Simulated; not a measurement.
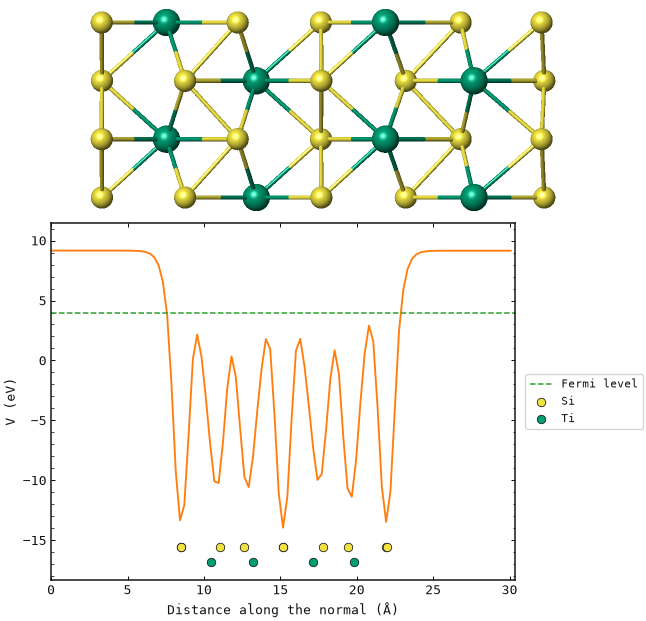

Plane-averaged electrostatic potential energy of an electron across the slab; circles at the bottom mark the heights of the atoms (positions after relaxation). The structure is drawn too.

Calculation on a (010) slab cut from TiSi₂ (Cmcm), of composition Ti₂Si₅ (not the bulk's), ended by Si planes, 14 atoms in the cell.

DFT PBEsol, scalar-relativistic, plane waves, PAW, no spin polarisation, 8×8×1 k mesh, 420 eV cutoff.

Read off the work function of each face.

Answer. The work function is 5.20 eV on the top face and 5.21 eV on the bottom face. The two vacuum levels nearly agree, so the slab has next to no dipole along its normal.

How thick are slab and vacuum?

Answer. The outermost atoms are 13.5 Å apart, which leaves 16.9 Å of vacuum in a cell 30.4 Å high.

Run time: a run of the PBEsol relaxation behind this (14 atoms in its input) needed 2.1 min of wall time on 2 threads of Intel Xeon 6975P-C (Granite Rapids), with a peak memory of 0.89 GiB. The host was shared, and the program was a development build.
